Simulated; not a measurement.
**Geometry relaxation of Ga₂As₂H₉ (part 4 of 4)**

Ga₂As₂H₉ (26 atoms in the cell); DFT PBE, scalar-relativistic, plane waves, PAW, no spin polarisation; cutoff 420 eV, 1×1×1 k-mesh, Gaussian smearing of 0.05 eV. The structure derives from an entry of the Crystallography Open Database. The run did not end well. It belongs to a series of runs on one base structure; here: cluster of 8 atoms cut as a sphere about bond, cut bonds capped with H.

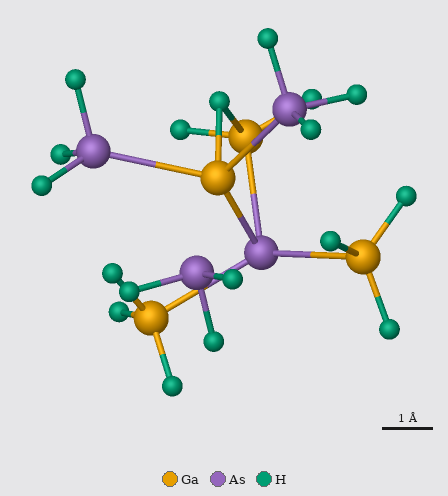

The geometry at step 40 of the log (ball-and-stick view of the molecule without its box, seen at a tilt).

### Outcome

```json
{"quantity": "outcome", "value": "not converged"}
{"quantity": "hardware", "value": "4 threads of Intel Xeon @ 2.50GHz (Skylake/Cascade Lake), 128 GiB of memory available, shared host"}
{"quantity": "wall time", "value": "5.2 min (CPU time 19 min)"}
{"quantity": "peak memory", "value": "1.9 GiB"}
```

### Diagnosis

The run did not converge: “geometry relaxation did not converge after 40 steps: max|allowed force component| = 3.46e-1 eV/Å (threshold 3.0e-2). Raise `relax.max_steps` over both its present limit and 40, loosen `relax.f_tol`, or start from a geometry closer to equilibrium …” Its last values aren't those of a finished run.
